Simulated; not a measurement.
System: Ta₂O₅, space group Pmmn (No. 59).

The given structure:
```xyz
14
Lattice="3.8383 0.0000 0.0000 0.0000 12.9931 0.0000 0.0000 0.0000 3.8687" Properties=species:S:1:pos:R:3 pbc="T T T"
Ta    0.0000    1.8992    0.0825
Ta    1.9192    4.5974    3.7863
Ta    1.9192    8.3957    3.7863
Ta    0.0000   11.0939    0.0825
O     1.9192    2.4059    0.0076
O     0.0000    4.0906    3.8611
O     0.0000    8.9025    3.8611
O     1.9192   10.5872    0.0076
O     0.0000   11.0521    1.9627
O     1.9192    8.4376    1.9060
O     1.9192    4.5555    1.9060
O     1.9192    6.4965    3.8511
O     0.0000    0.0000    0.0177
O     0.0000    1.9410    1.9627
```

How it was computed, with an electronic-structure code: infrared-active and silent optical phonons at the zone centre of an insulator with atoms at rest in the given cell, intensity summed over the level, zero macroscopic field, imaginary frequencies are negative; PAW. Level: PBEsol, no spin polarisation.

```tsv
setting	value
wave cutoff	420 eV
k mesh	8×2×8
occupations	fixed
pressure	0 GPa
```

Predict the infrared spectrum of the zone-centre phonons.

The strongest infrared line is at 564.9 cm⁻¹, followed by 163.2 (88 % of it), 522.2 (69 % of it) and 848.6 (43 % of it).

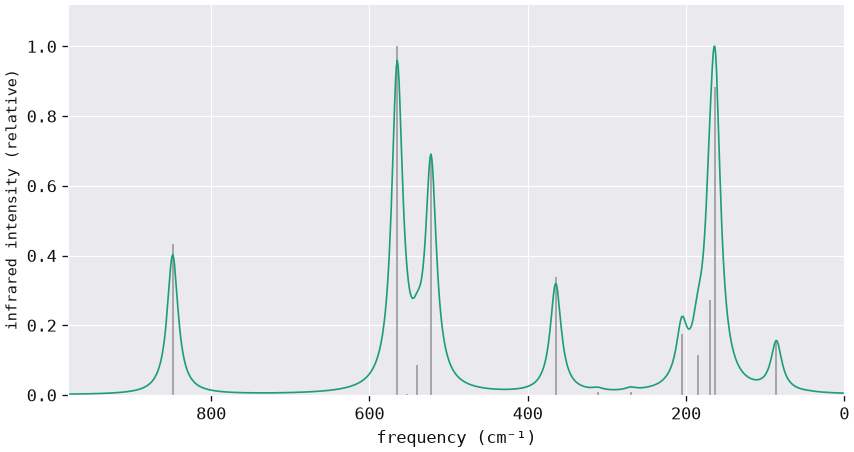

Lines are broadened by Lorentzians of 17 cm⁻¹ full width; the spectrum is scaled to its strongest line. These are zero-field (TO) frequencies; inactive modes don't show.

The PBEsol phonon run behind this took 19 min of wall time on 4 threads of Arm Neoverse N1, with a peak memory of 4 GiB. The command was `dft run input.yaml --threads 4 --pin off --max-ram 12288MiB --backend cpu --events-out ev --progress --plain --runs-dir out`. The host was shared, so the time is rough. The program was a development build.
